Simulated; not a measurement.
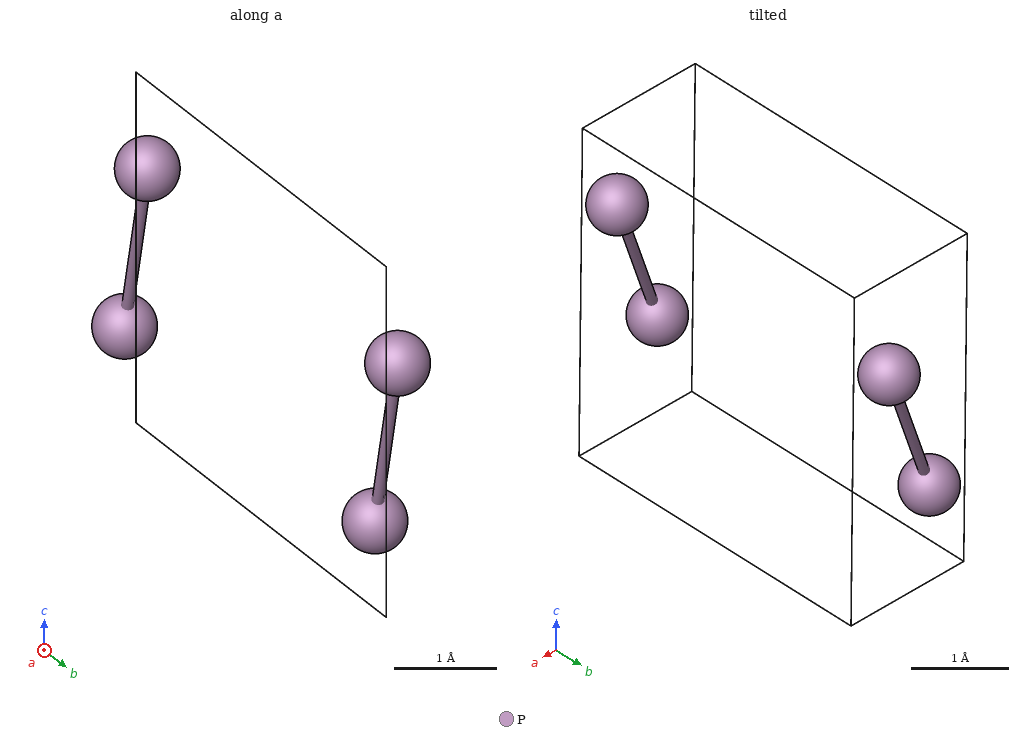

Ball-and-stick representation of a periodic structure, projected along the a axis and slightly off an axis. Lines trace the edges of the simulation cell.

The calculation's input:
```yaml
crystal:
  lattice:
    - [-1.657646012, 2.4098550772, 1.8520102742]
    - [1.657646012, -2.4098550772, 1.8520102742]
    - [1.657646012, 2.4098550772, -1.8520102742]
  atoms:
    - { symbol: P, position: [0.7952400133, 0.0452400133, 0.75] }
    - { symbol: P, position: [0.2047599867, 0.9547599867, 0.25] }
basis:
  ecutwfc: 420
kpoints:
  mp_grid: { grid: [16, 16, 16] }
hamiltonian:
  xc: pbe
scf:
  occupations: { method: gaussian, width: 0.1 }
output:
  forces: true
  stress: true
  eigenvalues: true
  populations: true
  write_density: true
  write_potential: true
  elf: true
  volumetric_format: npy
```
Run as:
```sh
dft run input.yaml --threads 1 --pin off --max-ram 1331MiB --backend cpu --events-out ev --progress --plain --runs-dir out
```

All computed values are from the program, DFT PBE, scalar-relativistic, plane waves, PAW. Settings: wavefunction cutoff 420 eV, a 16×16×16 mesh of k-points, Gaussian smearing of 0.1 eV, no spin polarisation.

### What is the band gap, if any?

No gap: in this calculation bands cross the Fermi level.

### What is the computed pressure?

The computed pressure is 7.8 GPa (compressed: it would expand). The stress isn't hydrostatic: its largest component is 12.2 GPa in size.

The cell started as a structure listed in the Materials Project. The cell was then strained or its atoms displaced on purpose. It was the input of a calculation with the program.

At this level of theory the cell isn't at rest (compressed, at 8 GPa), so its distances can differ from those at equilibrium, the more so the softer the solid.

The PBE single point behind this (2 atoms in its input) took 25 s of wall time on one thread (processor not recorded). The program was a development build.
